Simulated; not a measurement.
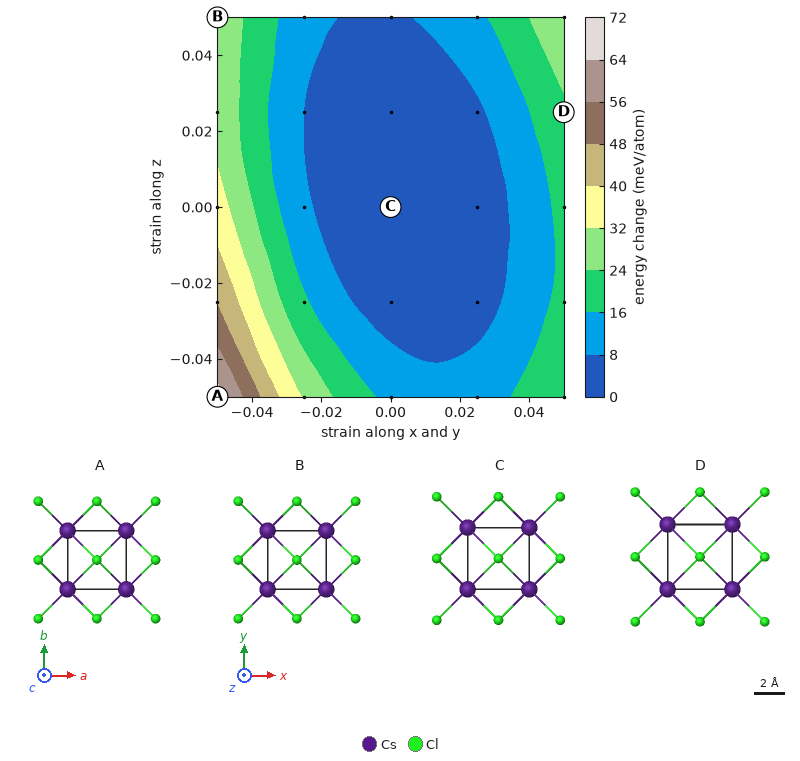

A scan of solid CsCl (Pm-3m): the cell is strained equally along x and y and separately along z, with the atoms kept at their fractional coordinates. x, y and z are the Cartesian axes of the input. The map is interpolated between the computed points (dots). The lettered frames are marked on it. Style: ball-and-stick. Shown: the cell of the calculation, along the c axis.

All numbers below come from an electronic-structure code, DFT r2SCAN, scalar-relativistic, plane waves, PAW. Set-up: plane-wave cutoff 500 eV; k-point mesh 6 × 6 × 6; occupations gaussian; smearing width 0.05 eV; no spin polarisation. Energies (free energies at the smearing named) are counted from the cell as listed in its source, which wasn't relaxed.

Q: Where is the lowest point of the map, and what else does it tell?

A: In pairs of (strain along x and y; strain along z): the lowest computed point lies at (0.000, 0.000) (0.0 meV/atom), the highest at (−0.050, −0.050) (66.8 meV/atom). The valley is tilted: raising the in-plane strain is made harder by raising the strain along z (cross term 0.32 of the geometric mean of the two curvatures). Over the ranges scanned the energy rises more along the first axis, the in-plane strain. The pressure runs from −1.7 GPa at (0.050, 0.050) to 4.7 GPa at (−0.050, −0.050). The frames lie at A (−0.050, −0.050): 66.8 meV/atom, B (−0.050, 0.050): 29.6 meV/atom, C (0.000, 0.000): 0.0 meV/atom, D (0.050, 0.025): 22.6 meV/atom.

Cost: 25 of the runs behind this (r2SCAN single point; inputs of 2 atoms) took 2.1 to 4 s of wall time each (median 3.5 s), on one thread of Arm Neoverse V1 (where recorded). Launch command of the longest: `dft run input.yaml --threads 1 --pin off --max-ram 2560MiB --backend cpu --events-out ev --progress --plain --runs-dir out`. Some hosts were shared, so the times are rough. The program was a development build.
